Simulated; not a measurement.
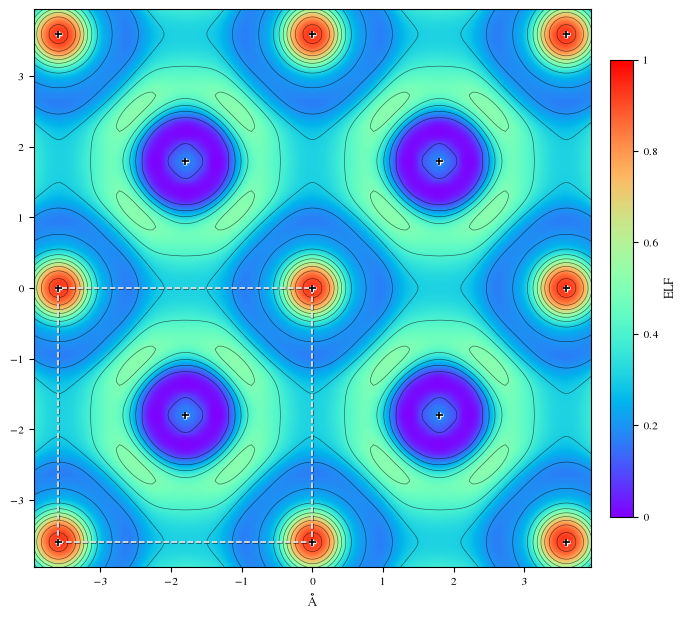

The ELF on a plane through atoms (crosses mark nuclei in the plane).

Method: Kohn-Sham DFT of a periodic cell, PBEsol, built-in PAW.

Candidates:
A. SnO$_{2}$, a = 6.54 Å, b = 6.87 Å, c = 6.87 Å, α = 90.00°, β = 90.00°, γ = 90.00°. Space group Imma; a cell that goes back to a database of computed crystals (as listed there, or changed since), not necessarily the ambient phase; computed pressure about −10 GPa in this cell.
B. AlCu$_{3}$, a = 3.59 Å, b = 3.59 Å, c = 3.59 Å, α = 90.00°, β = 90.00°, γ = 90.00°. Space group Pm-3m; a cell that goes back to a database of computed crystals (as listed there, or changed since), not necessarily the ambient phase; computed pressure about 5 GPa in this cell.

Which candidate gave the map?

Answer. Candidate B: AlCu$_{3}$ on the (100) plane of the conventional cell, which holds Cu and Al. Al–Cu (2.54 Å): the ELF is about 0.40 at the midpoint.

Wall times: PBEsol cell relaxation (4 atoms), 6.8 s on 2 threads; PBEsol single point (12 atoms), 10 s on 4 threads. They ran on Arm Neoverse V1. The times give a sense of scale, and aren't a controlled comparison. The hosts were shared with other jobs. The program was a development build.
